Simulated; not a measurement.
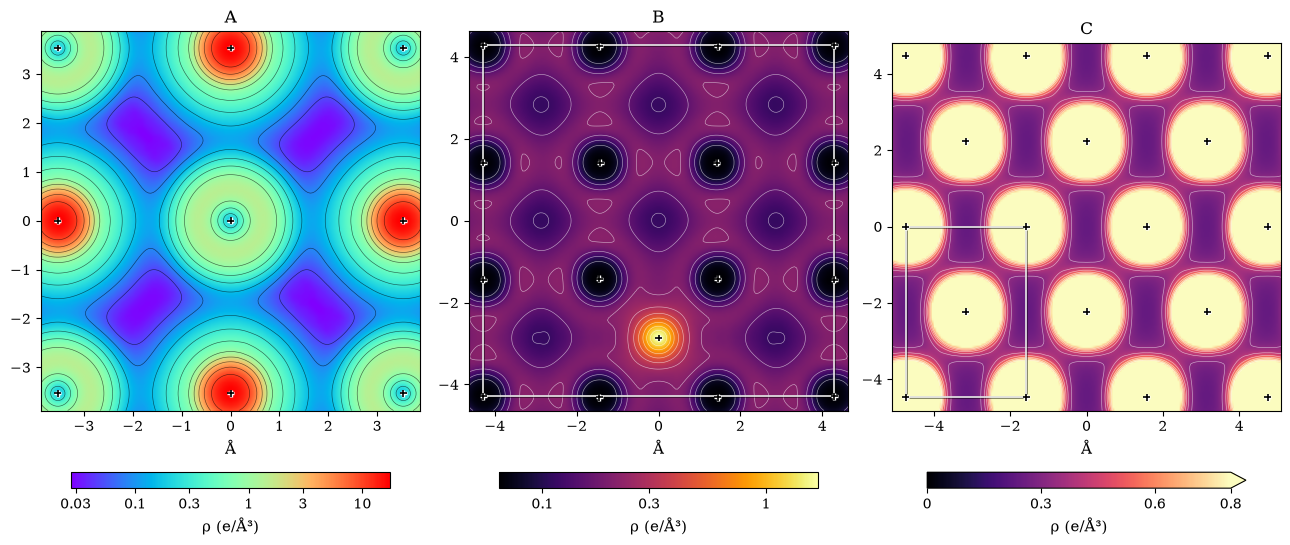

The valence charge density (pseudo) of 3 systems, each on a plane through atoms (crosses mark nuclei in the plane).

Theory: DFT PBE, scalar-relativistic, plane waves, PAW.

System 1: Mo, the (101) plane of the conventional cell. Space group Im-3m; computed without spin polarisation.

```
Mo
1.0
     3.16044    0.00000    0.00000
     0.00000    3.16044    0.00000
     0.00000    0.00000    3.16044
Mo
2
Direct
  0.00000 0.00000 0.00000
  0.50000 0.50000 0.50000
```

System 2: BaTe, the (001) plane of the conventional cell. Space group Fm-3m; a cell that goes back to a database of computed crystals (as listed there, or changed since), not necessarily the ambient phase.

```xyz
8
Lattice="7.0666 0.0000 0.0000 0.0000 7.0666 0.0000 0.0000 0.0000 7.0666" Properties=species:S:1:pos:R:3 pbc="T T T"
Ba    0.0000    0.0000    0.0000
Ba    3.5333    3.5333    0.0000
Ba    3.5333    0.0000    3.5333
Ba    0.0000    3.5333    3.5333
Te    3.5333    0.0000    0.0000
Te    0.0000    3.5333    0.0000
Te    0.0000    0.0000    3.5333
Te    3.5333    3.5333    3.5333
```

System 3: Al27H (cell with a defect), the (110) plane of the calculation cell. 

```xyz
28
Lattice="6.0624 0.0000 -6.0624 0.0000 6.0624 -6.0624 6.0624 6.0624 0.0000" Properties=species:S:1:pos:R:3 pbc="T T T"
Al   10.0996   10.0968   -8.0864
Al    6.0714    6.0686   -8.0863
Al    8.0858    8.0828   -8.0487
Al    4.0492    2.0204   -6.0638
Al    6.0716    4.0343   -6.0519
Al    8.0856    6.0568   -6.0638
Al    4.0492    6.0569  -10.1004
Al    6.0341    2.0203   -4.0378
Al    8.0857    4.0724   -4.0378
Al    2.0232    4.0463   -6.0639
Al    4.0373    6.0686   -6.0521
Al    6.0596    8.0828   -6.0639
Al    2.0232    2.0203   -4.0378
Al    4.0492    4.0462   -4.0379
Al    6.0597    6.0568   -4.0379
Al    2.0231    6.0569   -8.0742
Al    4.0491    8.0828   -8.0743
Al    6.0714   10.0970   -8.0863
Al    6.0597    4.0463  -10.1004
Al    2.0233    6.0306   -4.0378
Al    4.0752    8.0827   -4.0378
Al    6.0599    2.0204   -8.0742
Al    8.0856    4.0461   -8.0742
Al   10.0996    6.0688   -8.0864
Al    6.0716    6.0688  -12.1144
Al    2.0233    2.0204   -0.0264
Al   10.0998   10.0970  -12.1146
H     8.0854    8.0829  -10.0990
```

Which map belongs to which system?

Answer. Panel A is system 2, BaTe: the plane holds Ba and Te. Ba–Te (3.53 Å): ρ is about 0.13 e/Å³ halfway. Panel B is system 3, Al27H: the plane holds Al and H. Al–H (2.05 Å): ρ is about 0.24 e/Å³ halfway. Panel C is system 1, Mo: the plane holds Mo. Mo–Mo (2.74 Å): ρ is about 0.37 e/Å³ halfway.

Wall-clock times: PBE cell relaxation (2 runs), 2 to 3.3 s each; PBE relaxation (28 atoms), 2.1 min. They ran on 4 threads of various Arm Neoverse and Intel Xeon processors. Launch command of the longest: `dft run input.yaml --threads 4 --pin off --max-ram 8192MiB --backend cpu --events-out ev --progress --plain --runs-dir out`. Each time covers all that its run computed. The hosts were shared with other jobs. The program was a development build.
